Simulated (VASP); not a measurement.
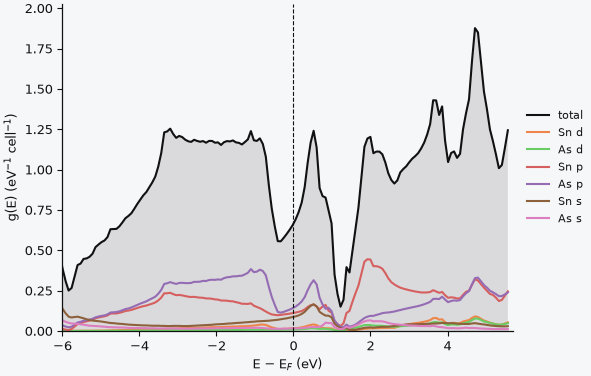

Density of states. Energies are counted from the Fermi level. The partial curves are projected inside the PAW spheres; the rest of the total lies in parts that aren't drawn and between the spheres.

This input was run:

POSCAR:
```
SnAs                                    
1.0
   -0.0000000000      2.8556929157      2.8556929157
    2.8556929157      0.0000000000      2.8556929157
    2.8556929157      2.8556929157      0.0000000000
  Sn              As            
     1     1
Direct
     0.0000000000000000    0.0000000000000000    0.0000000000000000
     0.5000000000000000    0.5000000000000000    0.5000000000000000
```

INCAR.step1:
```
SYSTEM = SnAs
PREC = Accurate ; ENCUT = 250
EDIFF = 1E-7 ; ISMEAR = 0
SIGMA = 0.1 ; LREAL = .FALSE.
LASPH = .TRUE. ; NELM = 100
ALGO = Fast ; ISIF = 2
LWAVE = .FALSE. ; LCHARG = .TRUE.
GGA = PS ; NBANDS = 16
```

KPOINTS.step1:
```
regular mesh
0
G
  12 12 12
  0 0 0
```

INCAR.step2:
```
SYSTEM = SnAs
PREC = Accurate ; ENCUT = 250
EDIFF = 1E-7 ; ISMEAR = -5
SIGMA = 0.1 ; LREAL = .FALSE.
LASPH = .TRUE. ; NELM = 100
ALGO = Fast ; ISIF = 2
LWAVE = .FALSE. ; LCHARG = .FALSE.
GGA = PS ; LORBIT = 11
NBANDS = 16 ; NEDOS = 1001
ICHARG = 11
```

KPOINTS.step2:
```
regular mesh
0
G
  18 18 18
  0 0 0
```

System: rocksalt SnAs, space group Fm-3m, 2 atoms in the primitive cell.

Computed with VASP 6.6.1: PBEsol, VASP PAW PBE potentials, release 64 (Sn_d, As), no spin polarisation, no spin-orbit coupling, 12×12×12 k mesh in the self-consistent step, 250 eV cutoff, Gaussian smearing of 0.1 eV.

> What is the density of states at the Fermi level?

It is a metal. The density of states at the Fermi level is about 0.69 per eV and cell (mean within 0.25 eV), or 0.34 per atom.

> Where is the tallest peak in the window, and which states make it?

The tallest peak in the window is at 4.7 eV; by projected weight it is As p (37 %) and Sn p (36 %).

The density of states was taken on a 18×18×18 mesh with the tetrahedron method. The PAW data sets were made with another functional. Spin-orbit coupling is left out, which matters for Sn and As. The cell was derived from a database entry in an earlier step, so it needn't be the measured one.

Cost: the VASP run behind this (2 atoms in its input) took 67 s of wall time on one MPI rank of Intel Xeon Platinum 8259CL (Skylake/Cascade Lake). Command: `mpirun -np 1 vasp_std > vasp.out`. The host was shared, so the time is rough.
